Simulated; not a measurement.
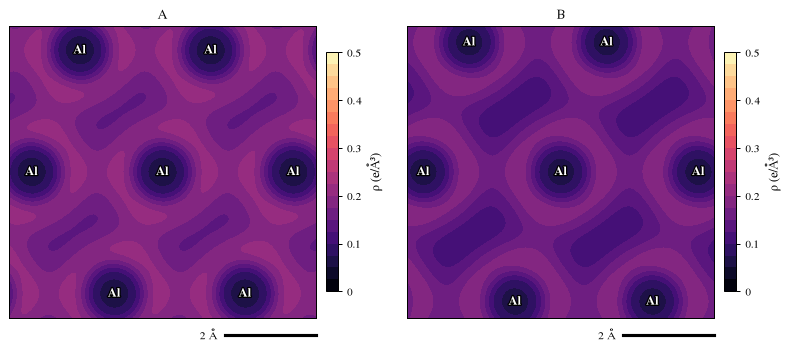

Al. The valence electron density of two cells that differ in size and shape, on the (101̄) plane of each (indices in the axes of the calculation cell), at one length scale and on one colour scale: B has 20.9 Å³ an atom and A 17.9.

The calculation used DFT PBEsol, scalar-relativistic, plane waves, PAW.

The larger cell:

```xyz
1
Lattice="-1.7350 1.7350 1.7350 1.7350 -1.7350 1.7350 1.7350 1.7350 -1.7350" Properties=species:S:1:pos:R:3 pbc="T T T"
Al    0.0000    0.0000    0.0000
```

The smaller cell: a = 2.859 Å, b = 2.859 Å, c = 2.859 Å, α = 111.61°, β = 111.61°, γ = 105.26°.

**What does the compression do to the bonding and the properties?**

From the larger cell to the smaller, the shortest Al–Al contact goes from 3.01 to 2.86 Å, and the density at its midpoint from 0.16 to 0.19 e/Å³; the pressure goes from −10 to −4.9 GPa.

Run times: of two timed runs behind this (PBEsol single point), the shorter needed 2.6 s of wall time and the longer 4.9 s, on 2 threads of Arm Neoverse V2. The hosts were shared, and the program was a development build.
